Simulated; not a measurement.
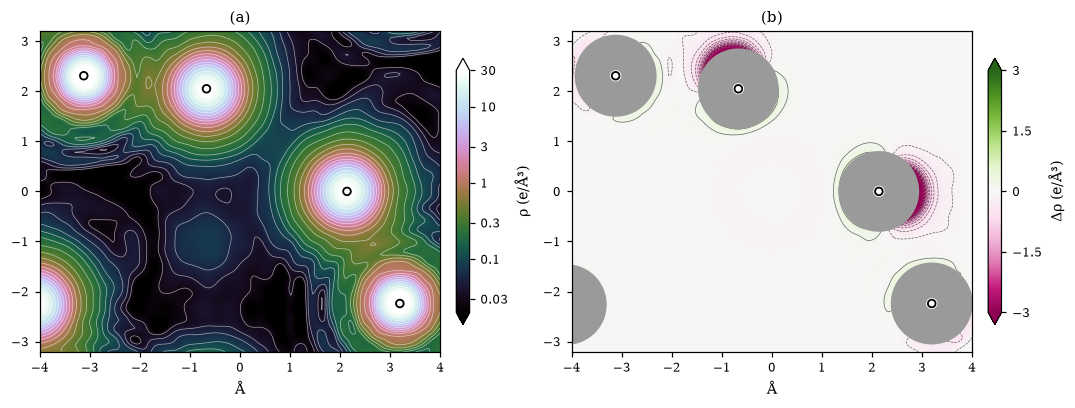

A point defect in AlGaAs2, in a 64-site supercell (relaxed): (a) valence pseudo-density and (b) its difference from the perfect crystal, on a plane through the defect site (centre) and two of its neighbours; periodic copies of the defect may show near the edges. Circles mark nuclei; grey discs cover the cores in (b).

Host space group R3m; k mesh 2×1×1, Gaussian smearing of 0.05 eV; spin-polarised. The host cell comes from a database of computed structures, not from a measurement. Periodic copies of the defect are only 8.0 Å apart, so its states may overlap. The defect started at one place with small seeded moments; other sites and spin states weren't tried.

All numbers below come from DFT PBE, scalar-relativistic, plane waves, PAW.

> Which defect is it: interstitial Li, an aluminium vacancy or interstitial H?

An aluminium vacancy: the site holds no atom, and the density that its bonds or shells gave is missing. Counted by group (filled d shells left out), the cell holds 3 valence electrons fewer than the perfect one, and no moment. The electron count is odd, yet no moment remains: both spins share partly filled bands (by smearing, or filled at some k-points only), which isn't shown to be the ground state.

Time and hardware: 3 timed runs behind this (inputs of 63 to 64 atoms) needed 35 s to 7.8 min of wall time each, on 8 threads of Arm Neoverse N1. Launch command: `dft run input.yaml --threads 8 --pin off --max-ram 16384MiB --backend cpu --events-out ev --progress --plain --runs-dir out`. The machines were shared, so the times are rough. The program was a development build.
